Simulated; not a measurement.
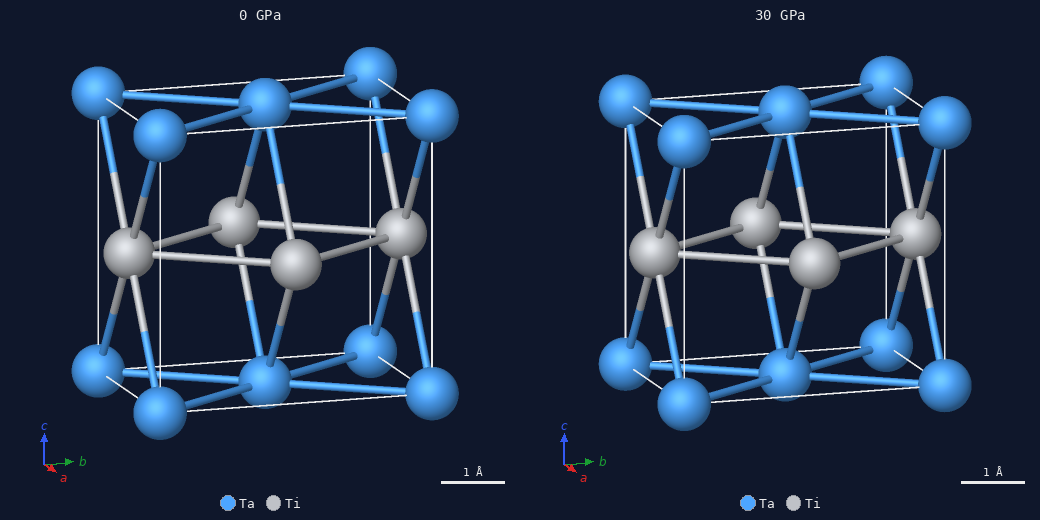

TaTi, space group Cmmm (No. 65), relaxed (cell and atoms) under a series of hydrostatic pressures; the conventional cell is drawn at the lowest and the highest, to one scale (sticks follow a distance rule). The start was a structure listed in the Materials Project. It needn't be the stable form of this composition.

Alike in all runs: unnamed code; functional PBEsol; potentials built-in PAW; cutoff 420 eV; k mesh 10 × 10 × 6 on the run's cell of 2 atoms; occupations fermi-dirac, width 0.05 eV; no spin polarisation; no spin-orbit coupling.

| pressure (GPa) | volume (Å³/atom) | a (Å) | b (Å) | c (Å) |
| --- | --- | --- | --- | --- |
| 0.0 | 17.055 | 3.224 | 4.609 | 4.591 |
| 2.0 | 16.844 | 3.209 | 4.593 | 4.571 |
| 5.0 | 16.547 | 3.188 | 4.571 | 4.541 |
| 10.0 | 16.100 | 3.157 | 4.536 | 4.497 |
| 20.0 | ? | ? | ? | ? |
| 30.0 | 14.713 | 3.067 | 4.418 | 4.343 |

Q: What equation of state do the given rows imply, and what volume does it predict for the missing row?

A: The fit gives V0 = 17.05 Å³/atom, B0 = 157 GPa and B0′ = 3.5, which puts the volume at 20.0 GPa at 15.34 Å³/atom. The run gave volume 15.343 Å³/atom; a 3.106 Å; b 4.471 Å; c 4.419 Å.

Q: Which axis yields most up to 30 GPa?

A: The c axis: a −4.9 %, b −4.1 %, c −5.4 %, against −13.7 % in volume.

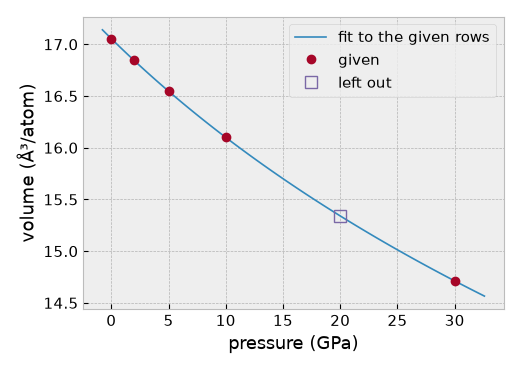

Volume against pressure, with the fit. The structure was kept in its own symmetry, so a change to another phase within this range wouldn't be seen.

Caveat: the plane-wave basis is chosen anew once the cell has moved, so the energies of steps on either side of that aren't comparable; spin-orbit coupling is left out, which matters for Ta, if less for volumes and forces than for levels.

Cost: 6 timed runs behind this (PBEsol cell relaxation; inputs of 2 atoms) needed 31 to 41 s of wall time each (median 33 s), on 2 threads of Intel Xeon at 2.5 GHz (Skylake/Cascade Lake). Launch command: `dft run input.yaml --threads 2 --pin off --max-ram 5632MiB --backend cpu --events-out ev --progress --plain --runs-dir out`. The hosts were shared, and the program was a development build.
